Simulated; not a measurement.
## C: geometry relaxation (part 2 of 2)

The same run, continued: C (slab, 4 atoms in the cell); DFT PBE+D3(BJ), scalar-relativistic, plane waves, PAW, no spin polarisation; cutoff 420 eV, 15×15×1 k-mesh, Gaussian smearing of 0.1 eV. The structure derives from an entry of the Crystallography Open Database. The input holds or restrains some coordinates.

Geometry of the input (Å; fractional positions):
```
2.4657  0.0000  0.0000
-1.2328  2.1353  0.0000
0.0000  0.0000  17.5001
C  0.6667  0.3333  0.2571
C  0.3333  0.6667  0.2571
C  0.6667  0.5000  0.4612
C  0.3333  0.8333  0.4612
```

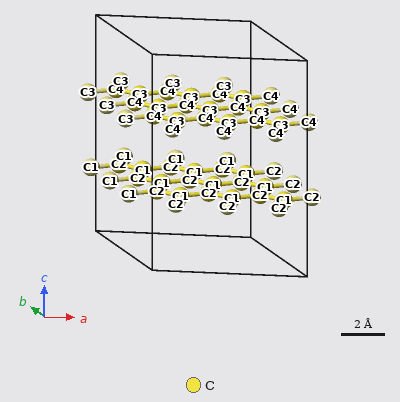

The geometry at step 1 of the log (ball-and-stick view of the 3 × 3 repeat of the cell, with the vacuum cut short, seen slightly off an axis; neighbours outside the cell are drawn fainter; atoms are numbered from 1 in the order of the input).

**Output, continued**
```
SCF iter   1: F=—  HF=-1004.222931 eV  |F-HF|=—  |Δ(HF+E_count)|=         —  Δρ=7.70e-3  dr2=4.40e-2  ethr=2.75e-4  p=-0.000 e·Å  D=-6.66e-8 V/Å  ΔV_dip=0.00 eV  dr2_dipole=1.24e-3  V_vac-E_F(+/−)=4.27/4.27 eV  ⟨swp⟩=1.1  Hψ=7316  notcnv=0
efield: sawtooth ramp at fractional position 0.8392 (handed on by an earlier solve), width 0.0400; the density the first Hamiltonian is built on has a dipole p = -0.000 e·Å; the dipole correction subtracts the counter field D = -6.66e-8 V/Å, which shifts the + side's vacuum level by +0.00 eV against the − side's; the planar-averaged density in the ramp window peaks in size at 1.5e-7 e/Å³
preconditioner: auto → none  [insulator: Δε(μ)=0.444 eV  Ē_g=14.945 eV  σ=0.100 eV  W_gap=1.00  n_scr=10 (ndim 8)  ℏωp=15.5 eV  f_vac=0.592  D(μ)=0.00/eV (n_scr^D=0)  ε∞_Penn≈2.1]
SCF iter   2: F=—  HF=-1004.214696 eV  |F-HF|=—  |Δ(HF+E_count)|=   8.24e-3  Δρ=2.64e-3  dr2=1.89e-2  ethr=2.75e-4  p=0.018 e·Å  D=3.49e-2 V/Å  ΔV_dip=-0.61 eV  dr2_dipole=6.19e-3  V_vac-E_F(+/−)=3.80/4.41 eV  ⟨swp⟩=2.9  Hψ=3353  notcnv=0
SCF iter   3: F=—  HF=-1004.211646 eV  |F-HF|=—  |Δ(HF+E_count)|=   3.05e-3  Δρ=2.23e-3  dr2=8.87e-3  ethr=1.18e-4  p=-0.007 e·Å  D=-1.43e-2 V/Å  ΔV_dip=0.25 eV  dr2_dipole=2.81e-3  V_vac-E_F(+/−)=4.36/4.11 eV  ⟨swp⟩=2.5  Hψ=3541  notcnv=0
SCF iter   4: F=—  HF=-1004.209812 eV  |F-HF|=—  |Δ(HF+E_count)|=   1.83e-3  Δρ=1.24e-3  dr2=8.96e-4  ethr=5.54e-5  p=0.000 e·Å  D=6.78e-4 V/Å  ΔV_dip=-0.01 eV  dr2_dipole=1.18e-5  V_vac-E_F(+/−)=4.27/4.28 eV  ⟨swp⟩=2.2  Hψ=1660  notcnv=0
SCF iter   5: F=—  HF=-1004.209650 eV  |F-HF|=—  |Δ(HF+E_count)|=   1.62e-4  Δρ=5.07e-4  dr2=8.67e-5  ethr=5.60e-6  p=-0.000 e·Å  D=-1.91e-4 V/Å  ΔV_dip=0.00 eV  dr2_dipole=2.72e-6  V_vac-E_F(+/−)=4.27/4.26 eV  ⟨swp⟩=2.5  Hψ=1968  notcnv=0
SCF iter   6: F=—  HF=-1004.209688 eV  |F-HF|=—  |Δ(HF+E_count)|=   3.78e-5  Δρ=1.34e-4  dr2=4.31e-6  ethr=5.42e-7  p=-0.000 e·Å  D=-1.91e-4 V/Å  ΔV_dip=0.00 eV  dr2_dipole=1.24e-7  V_vac-E_F(+/−)=4.27/4.27 eV  ⟨swp⟩=2.2  Hψ=2149  notcnv=0
SCF iter   7: F=—  HF=-1004.209690 eV  |F-HF|=—  |Δ(HF+E_count)|=   2.76e-6  Δρ=1.67e-5  dr2=7.90e-8  ethr=2.69e-8  p=-0.000 e·Å  D=-2.37e-5 V/Å  ΔV_dip=0.00 eV  dr2_dipole=2.68e-9  V_vac-E_F(+/−)=4.27/4.27 eV  ⟨swp⟩=2.1  Hψ=2041  notcnv=0
iter 8 did not close the SCF: its close was put off until two iterations running show no level that it waits for move by more than its bar (scf_convergence_deferred on its scf_iter line)
SCF iter   8: F=-1004.209690 eV  HF=-1004.209690 eV  |F-HF|=1.22e-10  |Δ(HF+E_count)|=   4.91e-8  Δρ=1.93e-6  dr2=1.78e-9  ethr=5.62e-11  p=-0.000 e·Å  D=-4.11e-6 V/Å  ΔV_dip=0.00 eV  dr2_dipole=2.01e-11  V_vac-E_F(+/−)=4.27/4.27 eV  ⟨swp⟩=8.5  Hψ=7888  notcnv=0
iter 9 did not close the SCF: its close was put off until two iterations running show no level that it waits for move by more than its bar (scf_convergence_deferred on its scf_iter line)
SCF iter   9: F=-1004.209690 eV  HF=-1004.209690 eV  |F-HF|=9.12e-10  |Δ(HF+E_count)|=  7.66e-10  Δρ=1.27e-6  dr2=1.26e-9  ethr=1.11e-11  p=-0.000 e·Å  D=-7.49e-7 V/Å  ΔV_dip=0.00 eV  dr2_dipole=8.24e-14  V_vac-E_F(+/−)=4.27/4.27 eV  ⟨swp⟩=2.0  Hψ=4994  notcnv=0
SCF iter  10: F=-1004.209690 eV  HF=-1004.209690 eV  |F-HF|=5.23e-12  |Δ(HF+E_count)|=  3.08e-10  Δρ=1.09e-7  dr2=5.53e-12  ethr=7.86e-12  p=-0.000 e·Å  D=-2.66e-7 V/Å  ΔV_dip=0.00 eV  dr2_dipole=2.05e-15  V_vac-E_F(+/−)=4.27/4.27 eV  ⟨swp⟩=2.1  Hψ=4740  notcnv=0
SCF 2 converged in 10 iterations: F = -1004.209690 eV  dr2 = 5.53e-12
  greatest PAW one-centre occupation: 0.672 electrons in one spin orbital (limit 2), on the C atom at site 0 (counted from 0), in its partial waves of l = 0
relax step   2: F+E_penalty+E_count = -1004.20969040 eV  Δ(F+E_penalty+E_count) = -1.502e-4 eV  max|allowed force component| = 7.673e-3 eV/Å  Δτ_max = 0.0466 Å  (10 SCF iters, accepted)
SCF iter   1: F=—  HF=-1004.210551 eV  |F-HF|=—  |Δ(HF+E_count)|=         —  Δρ=1.96e-3  dr2=2.90e-3  ethr=1.78e-4  p=-0.000 e·Å  D=-2.80e-7 V/Å  ΔV_dip=0.00 eV  dr2_dipole=8.43e-5  V_vac-E_F(+/−)=4.26/4.27 eV  ⟨swp⟩=2.6  Hψ=4418  notcnv=0
efield: sawtooth ramp at fractional position 0.8392 (handed on by an earlier solve), width 0.0400; the density the first Hamiltonian is built on has a dipole p = -0.000 e·Å; the dipole correction subtracts the counter field D = -2.80e-7 V/Å, which shifts the + side's vacuum level by +0.00 eV against the − side's; the planar-averaged density in the ramp window peaks in size at 1.3e-7 e/Å³
preconditioner: auto → none  [insulator: Δε(μ)=0.431 eV  Ē_g=14.926 eV  σ=0.100 eV  W_gap=1.00  n_scr=10 (ndim 8)  ℏωp=15.5 eV  f_vac=0.588  D(μ)=0.00/eV (n_scr^D=0)  ε∞_Penn≈2.1]
SCF iter   2: F=—  HF=-1004.210041 eV  |F-HF|=—  |Δ(HF+E_count)|=   5.10e-4  Δρ=6.87e-4  dr2=1.47e-3  ethr=1.81e-5  p=-0.005 e·Å  D=-9.10e-3 V/Å  ΔV_dip=0.16 eV  dr2_dipole=5.01e-4  V_vac-E_F(+/−)=4.39/4.23 eV  ⟨swp⟩=2.0  Hψ=2852  notcnv=0
SCF iter   3: F=—  HF=-1004.209848 eV  |F-HF|=—  |Δ(HF+E_count)|=   1.93e-4  Δρ=6.00e-4  dr2=8.00e-4  ethr=9.22e-6  p=0.002 e·Å  D=4.20e-3 V/Å  ΔV_dip=-0.07 eV  dr2_dipole=2.65e-4  V_vac-E_F(+/−)=4.24/4.31 eV  ⟨swp⟩=2.0  Hψ=1905  notcnv=0
SCF iter   4: F=—  HF=-1004.209692 eV  |F-HF|=—  |Δ(HF+E_count)|=   1.56e-4  Δρ=3.48e-4  dr2=7.81e-5  ethr=5.00e-6  p=0.000 e·Å  D=2.18e-4 V/Å  ΔV_dip=-0.00 eV  dr2_dipole=5.55e-6  V_vac-E_F(+/−)=4.26/4.26 eV  ⟨swp⟩=1.7  Hψ=1440  notcnv=0
SCF iter   5: F=—  HF=-1004.209710 eV  |F-HF|=—  |Δ(HF+E_count)|=   1.77e-5  Δρ=1.35e-4  dr2=7.22e-6  ethr=4.88e-7  p=0.000 e·Å  D=1.78e-4 V/Å  ΔV_dip=-0.00 eV  dr2_dipole=6.44e-7  V_vac-E_F(+/−)=4.26/4.27 eV  ⟨swp⟩=2.7  Hψ=1929  notcnv=0
SCF iter   6: F=—  HF=-1004.209709 eV  |F-HF|=—  |Δ(HF+E_count)|=   3.38e-7  Δρ=3.47e-5  dr2=3.28e-7  ethr=4.51e-8  p=0.000 e·Å  D=7.62e-5 V/Å  ΔV_dip=-0.00 eV  dr2_dipole=2.68e-8  V_vac-E_F(+/−)=4.26/4.27 eV  ⟨swp⟩=2.1  Hψ=2022  notcnv=0
iter 7 did not close the SCF: its close was put off until two iterations running show no level that it waits for move by more than its bar (scf_convergence_deferred on its scf_iter line)
SCF iter   7: F=-1004.209709 eV  HF=-1004.209709 eV  |F-HF|=2.89e-9  |Δ(HF+E_count)|=   1.44e-7  Δρ=4.36e-6  dr2=4.73e-9  ethr=5.62e-11  p=0.000 e·Å  D=3.74e-6 V/Å  ΔV_dip=-0.00 eV  dr2_dipole=1.20e-10  V_vac-E_F(+/−)=4.26/4.26 eV  ⟨swp⟩=5.9  Hψ=7867  notcnv=0
iter 8 did not close the SCF: its close was put off until two iterations running show no level that it waits for move by more than its bar (scf_convergence_deferred on its scf_iter line)
SCF iter   8: F=-1004.209709 eV  HF=-1004.209709 eV  |F-HF|=1.85e-11  |Δ(HF+E_count)|=   3.84e-9  Δρ=3.39e-7  dr2=5.32e-11  ethr=2.95e-11  p=0.000 e·Å  D=1.32e-6 V/Å  ΔV_dip=-0.00 eV  dr2_dipole=4.65e-12  V_vac-E_F(+/−)=4.26/4.26 eV  ⟨swp⟩=2.7  Hψ=4708  notcnv=0
SCF iter   9: F=-1004.209709 eV  HF=-1004.209709 eV  |F-HF|=6.82e-12  |Δ(HF+E_count)|=  3.59e-11  Δρ=1.07e-7  dr2=9.05e-12  ethr=1.00e-12  p=-0.000 e·Å  D=-1.26e-7 V/Å  ΔV_dip=0.00 eV  dr2_dipole=1.26e-14  V_vac-E_F(+/−)=4.26/4.26 eV  ⟨swp⟩=1.3  Hψ=4101  notcnv=0
SCF 3 converged in 9 iterations: F = -1004.209709 eV  dr2 = 9.05e-12
  greatest PAW one-centre occupation: 0.672 electrons in one spin orbital (limit 2), on the C atom at site 1 (counted from 0), in its partial waves of l = 0
relax step   3: F+E_penalty+E_count = -1004.20970947 eV  Δ(F+E_penalty+E_count) = -1.907e-5 eV  max|allowed force component| = 1.374e-3 eV/Å  Δτ_max = 0.0118 Å  (9 SCF iters, accepted)
SCF converged after 9 iterations
Free energy (F): -1004.209709 eV
Harris-Foulkes:  -1004.209709 eV  (|F-HF|=6.82e-12)
Internal energy: -1004.209698 eV  (E = F + TS)
E sigma→0 (E₀):  -1004.209703 eV
Entropy (-TS):   -0.000012 eV (-0.003 meV/atom)
Fermi energy:    0.057914 eV
Dipole field:    D = 0.000000 V/Å  (p = 0.000000 e·Å, saw-weighted, corrected)
Work function:   Φ+ = 4.2647 eV   Φ− = 4.2647 eV
Levels:          The Fermi level and band energies are counted from a zero that moves with the ramp; work functions are not
--- Per-component energies (eV) ---
  E_band       = -145.404159
  E_kinetic    = 363.470528
  E_local      = -5894.161701  (includes V_loc(G=0)·N_el)
  E_nonlocal   = 109.179717
  E_hartree    = 2770.462349
  E_xc         = -191.930215
  E_vxc        = -237.610359  (∫ρ·V_xc dr)
  E_paw        = -397.370126  (= ΣΔE_a)
  E_vpaw       = -27.207075  (= ΣTr[D̂ρ^β])
  E_aug_tail   = 0.000029  (compensation charges beyond the density's cutoff)
  E_efield     = 0.000000  (sawtooth field / dipole correction)
  E_vefield    = 0.000000  (∫n·V_field dr)
  E_ewald      = 2236.602204
  E_disp       = -0.462482  (pairwise vdW)
  E_smearing   = -0.000012  (= −TS)
  E_closure    = 0.000000  (closes the sum)
  Σ components = -1004.209709   (vs F -1004.209709, Δ=0.00e0)
--- Forces (eV/Å), atoms counted from 1 ---
  atom   1  C      0.00260813    -0.00529073     0.00137353
  atom   2  C      0.00328010    -0.00490757    -0.00114488
  atom   3  C     -0.00327947     0.00490629    -0.00010223
  atom   4  C     -0.00260875     0.00529200    -0.00012947
  max |Σ_I F_I| component: 3.04e-6 eV/Å
--- Band table (eV; the first three rows and the last of 113) ---
  k-point 0: bands = ["-19.5126", "-19.4133", "-7.9298", "-7.1852", "-2.9862", "-2.9846", "-2.9790", "-2.9776", "3.4186", "3.8931", "4.7755", "6.4705"]
  k-point 1: bands = ["-19.4074", "-19.3087", "-7.8028", "-7.0612", "-3.4121", "-3.4018", "-3.2087", "-3.2000", "3.5600", "4.0357", "4.9182", "6.6021"]
  k-point 2: bands = ["-19.0922", "-18.9955", "-7.4239", "-6.6916", "-4.5442", "-4.5264", "-3.7733", "-3.7630", "3.9842", "4.4634", "5.3463", "6.9950"]
  k-point 112: bands = ["-15.1462", "-15.0719", "-12.0380", "-11.9831", "-6.6145", "-6.5999", "-3.0793", "-2.5067", "2.1704", "2.7477", "7.9154", "7.9937"]
--- Relaxed structure (3 steps of the walk, 3 accepted, 0 SCFs on fresh bases) ---
  F+E_penalty+E_count = -1004.20970947 eV   max|allowed force component| = 1.374e-3 eV/Å
  atoms:
    - { symbol: C, position: [0.6666666667, 0.33333333334999987, 0.25713860398872146] }
    - { symbol: C, position: [0.3333333333, 0.66666666665, 0.25714289879999996] }
    - { symbol: C, position: [0.6666666666999999, 0.49999999999999994, 0.4592125510054376] }
    - { symbol: C, position: [0.3333333333, 0.8333333333, 0.459212589372377] }
```

**Trajectory as extended XYZ (Å, eV, eV/Å), 3 frames, from step=1 to step=3**
```
4
Lattice="2.4657 0.0000 0.0000 -1.2328 2.1353 0.0000 0.0000 0.0000 17.5001" Properties=species:S:1:pos:R:3:forces:R:3 step=1 energy=-1004.20954
C     1.2328    0.7118    4.5000    0.0023  -0.0046   0.0047
C     0.0000    1.4236    4.5000    0.0029  -0.0043   0.0047
C     1.0274    1.0677    8.0710   -0.0029   0.0043  -0.0047
C    -0.2055    1.7794    8.0710   -0.0023   0.0046  -0.0047
4
Lattice="2.4657 0.0000 0.0000 -1.2328 2.1353 0.0000 0.0000 0.0000 17.5001" Properties=species:S:1:pos:R:3:forces:R:3 step=2 energy=-1004.20969
C     1.2328    0.7118    4.5004    0.0027  -0.0055  -0.0077
C     0.0000    1.4236    4.5000    0.0034  -0.0051   0.0044
C     1.0274    1.0677    8.0244   -0.0034   0.0052   0.0016
C    -0.2055    1.7794    8.0244   -0.0027   0.0055   0.0016
4
Lattice="2.4657 0.0000 0.0000 -1.2328 2.1353 0.0000 0.0000 0.0000 17.5001" Properties=species:S:1:pos:R:3:forces:R:3 step=3 energy=-1004.20971
C     1.2328    0.7118    4.4999    0.0026  -0.0053   0.0014
C     0.0000    1.4236    4.5000    0.0033  -0.0049  -0.0011
C     1.0274    1.0677    8.0363   -0.0033   0.0049  -0.0001
C    -0.2055    1.7794    8.0363   -0.0026   0.0053  -0.0001
```

**Results in brief**

```tsv
quantity	value
outcome	converged under the restraints of the input
electrons treated	16
free energy	−1004.2097 eV
vacuum level above the Fermi level, top face	4.26 eV
vacuum level above the Fermi level, bottom face	4.26 eV
Fermi energy	0.058 eV
gap on the k-point mesh	0.43 eV
final volume	92.14 Å³
vacuum level above the Fermi level (upper face)	4.26 eV
largest force (length of the vector) at the end, held atoms and coordinates included	0.006 eV/Å
hardware	4 threads of Arm Neoverse V1, 24 GiB of memory available, shared host
wall time	18 s (CPU time 69 s)
peak memory	0.49 GiB
```

**Remarks**

Notes on the run: the structure was made exactly symmetric.
